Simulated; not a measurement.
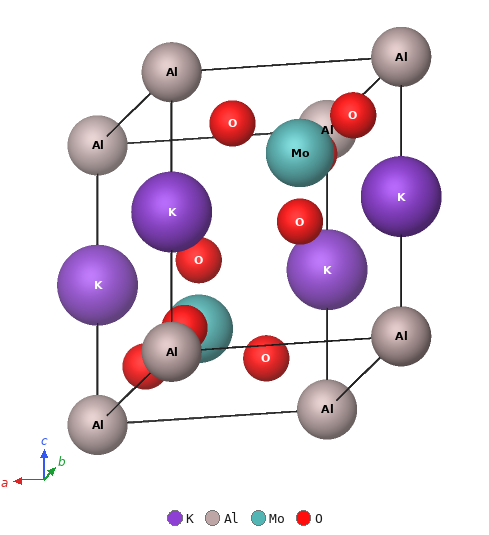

The image is a spheres-only drawing of a crystal, viewed from a general direction. The simulation cell is drawn as a box.

The input file of the run:
```yaml
crystal:
  lattice:
    - [5.5541536114, 0.0, 0.0]
    - [-2.7770768057, 4.810038124, 0.0]
    - [0.0, 0.0, 7.0180221806]
  atoms:
    - { symbol: K, position: [0.0, 0.0, 0.5] }
    - { symbol: Al, position: [0.0, 0.0, 0.0] }
    - { symbol: Mo, position: [0.6666666667, 0.3333333333, 0.2383691532] }
    - { symbol: Mo, position: [0.3333333333, 0.6666666667, 0.7616308468] }
    - { symbol: O, position: [0.1579549422, 0.8420450578, 0.8408842193] }
    - { symbol: O, position: [0.1579549422, 0.3159098845, 0.8408842193] }
    - { symbol: O, position: [0.6840901155, 0.8420450578, 0.8408842193] }
    - { symbol: O, position: [0.8420450578, 0.6840901155, 0.1591157807] }
    - { symbol: O, position: [0.6666666667, 0.3333333333, 0.4837583242] }
    - { symbol: O, position: [0.3333333333, 0.6666666667, 0.5162416758] }
    - { symbol: O, position: [0.3159098845, 0.1579549422, 0.1591157807] }
    - { symbol: O, position: [0.8420450578, 0.1579549422, 0.1591157807] }
kpoints:
  mp_grid: { grid: [6, 6, 2] }
  band_path:
    path:
      - [0.0, 0.0, 0.0]
      - [0.5, 0.0, 0.0]
      - [0.3333333333, 0.3333333333, 0.0]
      - [0.0, 0.0, 0.5]
      - [0.5, 0.0, 0.5]
      - [0.3333333333, 0.3333333333, 0.5]
      - [0.0, 0.0, -0.03125]
    npoints: 1
hamiltonian:
  xc: hf
scf:
  occupations: { method: fixed }
  n_extra_bands: 7
output:
  forces: true
  stress: true
  eigenvalues: true
```
Run as:
```sh
dft run input.yaml --threads 4 --pin off --max-ram 7372MiB --backend cpu --events-out ev --progress --plain --runs-dir out
```

Results below were computed with Hartree-Fock, plane waves, PAW; the settings were plane waves up to 420 eV, a 6×6×2 k-point mesh, no spin polarisation.

Q: How large a gap does the method give, if there is one?

A: An insulator at this level, with a gap of 13.75 eV, direct.

Q: Give the pressure and its sign.

A: The computed pressure is -7.1 GPa (stretched: it would shrink). The stress isn't hydrostatic: its largest component is 8.4 GPa in size.

The initial geometry was a structure listed in the Materials Project. Earlier steps of the study may have refined or changed the cell and positions. It went into a calculation with the program.

At this level of theory the cell isn't at rest (stretched, at -7 GPa and forces up to 2.9 eV/Å), so its distances can differ from those at equilibrium, the more so the softer the solid.

Time and hardware: the run behind this (12 atoms in its input) took 7.2 min (wall time) on 4 threads of Arm Neoverse N1, with a peak memory of 4.4 GiB. The host was shared, and the program was a development build.
